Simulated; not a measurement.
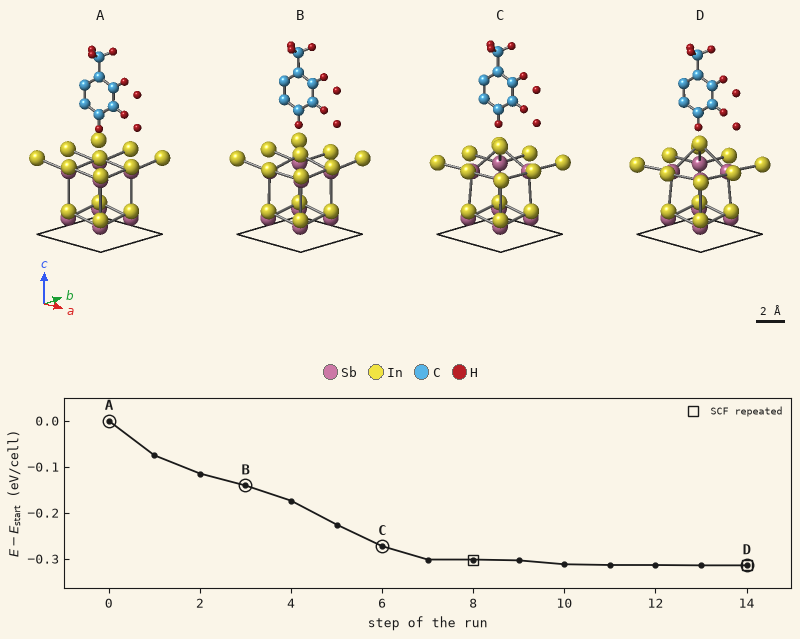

Frames of a constrained relaxation of a slab of composition In8Sb8H8C7 (cut from the F-43m phase), marked on the history of the run. The picture is a ball-and-stick view of the cell of the calculation, outlined in the plane, without the vacuum (origin shifted), seen from a free direction.

Case: 1 toluene a cell, upright, over a hollow Sb-In site. The slab is the (1 1 1) face of InSb with toluene on it. 8 atoms are held fixed.

The calculation used DFT PBE+D3(BJ), scalar-relativistic, plane waves, PAW. Set-up: plane-wave cutoff 420 eV; k-point mesh 3 × 3 × 1; occupations gaussian; smearing width 0.1 eV; no spin polarisation; dipole correction; atoms relaxed in a fixed cell; force threshold 0.04 eV/Å; at most 100 steps.

Describe the path.

The largest move is that of an In atom, 1.09 Å along the normal (+c). By element the largest moves are In 1.09 Å, Sb 0.32 Å, H 0.22 Å, C 0.19 Å. The lattice vectors keep their values. Among the contacts that change: In–Sb 2.781 → 3.048 Å, In–Sb 2.781 → 2.826 Å, In–Sb 3.001 → 2.962 Å, In–Sb 2.781 → 2.806 Å. Bond angles that change, for instance: In–Sb–In 106.0° → 134.6°, Sb–In–Sb 112.7° → 84.6°, Sb–In–Sb 112.7° → 133.9°. Over 12 accepted moves (14 points after the start) the energy falls by 0.314 eV per cell of the calculation. The largest force component left free by the constraints goes from 0.54 to 0.015 eV/Å. 2 steps only repeated the SCF at the same geometry. The forces were under the threshold at step 7 (counted from 0), but the run went on from there. Cost: 16 min on 4 threads of Arm Neoverse V2, on a shared host, peak memory 6.3 GiB. From step 0 to 3: an H atom moves most (0.36 Å), energy −0.140 eV per cell of the calculation. From step 3 to 6: an In atom moves most (0.58 Å), energy −0.132 eV per cell of the calculation. From step 6 to 14: In and C and H atoms move most (0.25 Å), energy −41.7 meV per cell of the calculation.

| step | E − E(0), meV/atom | largest force component, eV/Å | note |
| --- | --- | --- | --- |
| 0 | 0.00 | 0.5412 |  |
| 1 | -2.42 | 0.1902 |  |
| 2 | -3.69 | 0.0799 |  |
| 3 | -4.53 | 0.0857 |  |
| 4 | -5.60 | 0.2437 |  |
| 5 | -7.27 | 0.3064 |  |
| 6 | -8.79 | 0.2687 |  |
| 7 | -9.73 | 0.0331 |  |
| 8 | -9.73 | 0.0331 | same geometry, SCF repeated |
| 9 | -9.78 | 0.0589 |  |
| 10 | -10.06 | 0.0518 |  |
| 11 | -10.11 | 0.0636 |  |
| 12 | -10.11 | 0.0695 |  |
| 13 | -10.13 | 0.0146 |  |
| 14 | -10.13 | 0.0146 | same geometry, SCF repeated |
